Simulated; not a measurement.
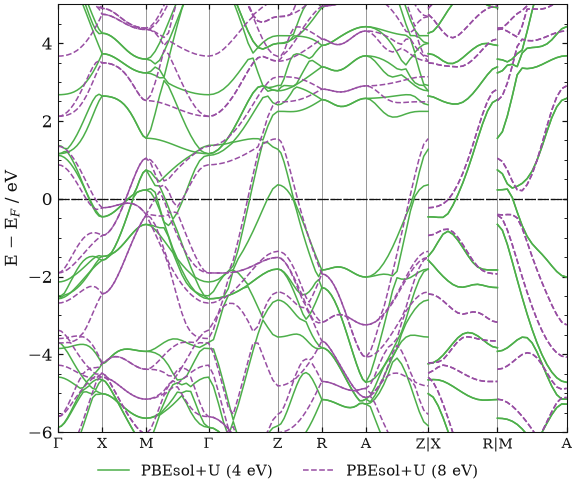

Band structures of MoN₂, space group P4/mbm, 6 atoms in the cell (a = 4.348 Å, c = 2.767 Å (tetragonal axes)), by two methods on the same cell. Each is counted from its own Fermi level.

How do the methods compare?

Both give a metal. Levels within 1 eV of the Fermi level in either run differ by 0.38 eV on average and by 1.73 eV at most (between Z and R). Filled levels 1 to 5 eV under it lie 0.10 eV higher on average in PBEsol+U (4 eV) than in PBEsol+U (8 eV).

Settings. PBEsol+U (4 eV): Mo d U = 4 eV, built-in PAW, no spin polarisation, no spin-orbit coupling, 6×6×10 k mesh, 420 eV cutoff, Fermi-Dirac smearing of 0.05 eV. PBEsol+U (8 eV): Mo d U = 8 eV, built-in PAW, no spin polarisation, no spin-orbit coupling, 6×6×10 k mesh, 420 eV cutoff, Fermi-Dirac smearing of 0.05 eV.

The cell is at −2 GPa in PBEsol+U (8 eV) and −12 GPa in PBEsol+U (4 eV). The PAW data sets were made with another functional. Most measured crystals of this composition in the Crystallography Open Database have another space group (No. 160).

Run times: of two timed runs behind this (PBEsol+U band structure; inputs of 6 atoms), the shorter needed 9.7 s of wall time and the longer 11 s, on 2 threads of Arm Neoverse V1. The hosts were shared, so the times are rough. The program was a development build.
